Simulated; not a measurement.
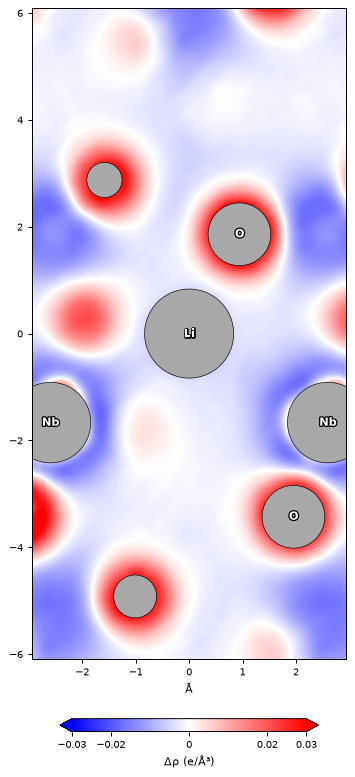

LiNbO3. Difference of the valence pseudo-densities of two functionals at the same geometry, on the (011̄) plane of the calculation cell: one of PBEsol and r2SCAN less the other.

Space group R3c; a structure from a database of computed crystals, not necessarily the ambient phase.

Both computed with an electronic-structure code (plane waves, PAW), on the same k-point mesh. Grey discs cover the atomic cores.

> Which was subtracted from which, and what does the map show?

It is r2SCAN less PBEsol. Against PBEsol, r2SCAN gives less density around Nb (−0.010 e/Å³ on average at 1.1 Å from the nucleus), more density around O (+0.016 e/Å³ on average at 0.7 Å from the nucleus) and a change of −0.005 e/Å³ at the midpoint of Nb–O.

Of two timed runs behind this (inputs of 20 atoms), the shorter took 4.8 min of wall time and the longer 7.3 min, on 4 threads of Intel Xeon at 2.7 GHz. The hosts were shared, so the times are rough. The program was a development build.
